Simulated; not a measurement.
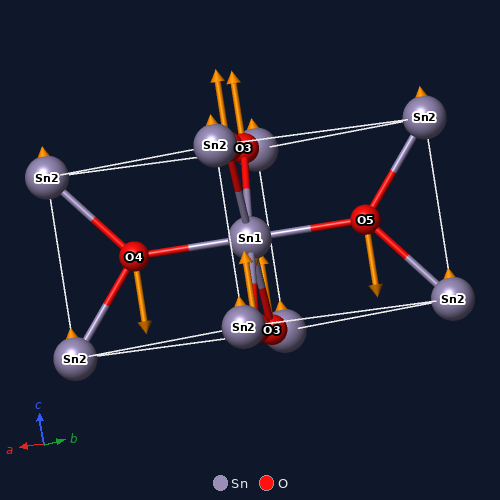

The system is SnO2 (Pnnm, No. 58; 6 atoms in the cell); the picture shows the reference structure; orange arrows give the pattern of the mode. The energy is mapped over a normal mode and a strain (zone-centre modes of the 6-atom cell of this scan) (x along [1 0 0], y along [0 1 0], z along [0 0 1] of the conventional cell). Coordinates scanned: (1) amplitude of mode 14 (558 cm⁻¹), largest displacement in the unstrained cell; (2) normal strain along z. Nothing is relaxed (the pattern is fixed in fractional coordinates). The grid has 11 × 7 points; 42 points were computed and 35 follow by symmetry. Points are written as (first, second). Energies are in eV per cell, from the lowest grid point. Computed with DFT LDA, scalar-relativistic, plane waves, PAW. Settings: cutoff 520 eV, k-mesh 6×6×8 in the order of the run's cell vectors, gaussian smearing 0.05 eV, no spin polarisation.

Its coordinates:

```yaml
crystal:
  lattice:
    - [4.72013, 0.00000, 0.00000]
    - [0.00000, 4.72063, 0.00000]
    - [0.00000, 0.00000, 3.18882]
  atoms:
    - { symbol: Sn, position: [0.50000, 0.50000, 0.50000] }
    - { symbol: Sn, position: [0.00000, 0.00000, 0.00000] }
    - { symbol: O, position: [0.30599, 0.30617, 0.00000] }
    - { symbol: O, position: [0.80599, 0.19383, 0.50000] }
    - { symbol: O, position: [0.19401, 0.80617, 0.50000] }
    - { symbol: O, position: [0.69401, 0.69383, 0.00000] }
```

The input of one point:

```yaml
crystal:
  lattice:
    - [4.7201335122, 0.0, 0.0]
    - [0.0, 4.7206343096, 0.0]
    - [0.0, 0.0, 3.1888226875]
  atoms:
    - { symbol: Sn, position: [0.5, 0.5, 0.5] }
    - { symbol: Sn, position: [0.0, 0.0, 0.0] }
    - { symbol: O, position: [0.305992035, 0.3061675039, 0.0] }
    - { symbol: O, position: [0.805992035, 0.1938324961, 0.5] }
    - { symbol: O, position: [0.194007965, 0.8061675039, 0.5] }
    - { symbol: O, position: [0.694007965, 0.6938324961, 0.0] }
basis:
  ecutwfc: 520.0
kpoints:
  mp_grid: { grid: [6, 6, 8] }
hamiltonian:
  xc: lda
  pseudopotentials: { kind: paw, paw: { folder: soft_1 } }
scf:
  occupations: { method: gaussian, width: 0.05 }
output:
  forces: true
  stress: true
  eigenvalues: true
  write_density: true
  write_potential: true
  elf: true
  volumetric_format: npy
```

Range: amplitude of mode 14 (558 cm⁻¹), largest displacement in the unstrained cell from −0.075 to 0.075 Å; normal strain along z from −7.00 to 7.00 %.

Q: What will the energy surface look like?

A: The lowest grid point is at (0.000 Å, 0.00 %). It is the only kind of minimum in the scanned range. The highest grid point, (−0.075 Å, −7.00 %), lies 0.86 eV above the lowest.

```tsv
second ↓, first →	−0.075	−0.060	−0.045	−0.030	−0.015	0.000	0.015	0.030	0.045	0.060	0.075
7.00	0.59	0.52	0.47	0.44	0.41	0.41	0.41	0.44	0.47	0.52	0.59
4.67	0.39	0.32	0.26	0.22	0.20	0.19	0.20	0.22	0.26	0.32	0.39
2.33	0.26	0.19	0.13	0.08	0.06	0.05	0.06	0.08	0.13	0.19	0.26
0.00	0.23	0.14	0.08	0.04	0.01	0.00	0.01	0.04	0.08	0.14	0.23
−2.33	0.30	0.21	0.14	0.10	0.07	0.06	0.07	0.10	0.14	0.21	0.30
−4.67	0.50	0.41	0.34	0.29	0.26	0.25	0.26	0.29	0.34	0.41	0.50
−7.00	0.86	0.76	0.69	0.63	0.60	0.59	0.60	0.63	0.69	0.76	0.86
```

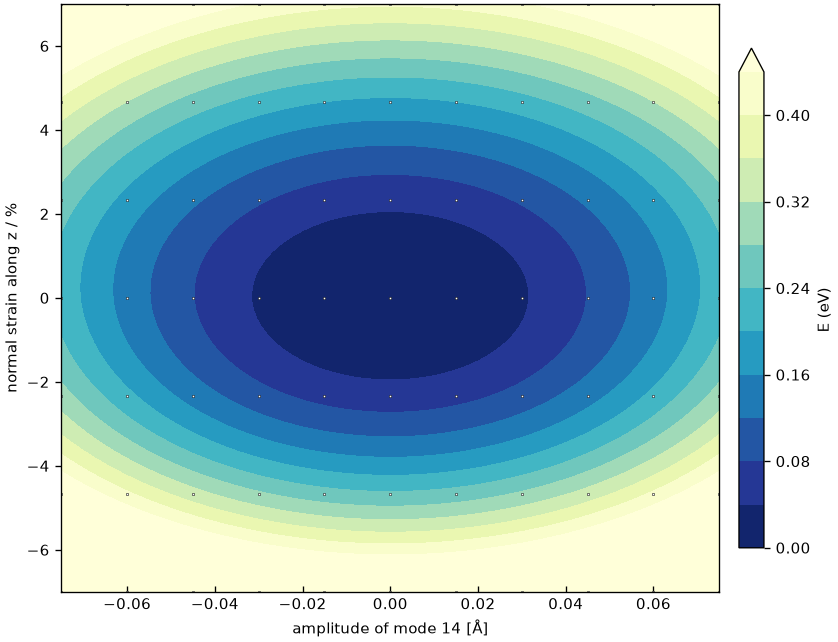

Drawn: filled contours, dots at the grid points, one colour for all values above the top of the scale. Between grid points the surface is interpolated.

The whole map (42 points run) took 8 min on 2 threads of Intel(R) Xeon(R) Platinum 8375C CPU @ 2.90GHz (Ice Lake), on a shared host.
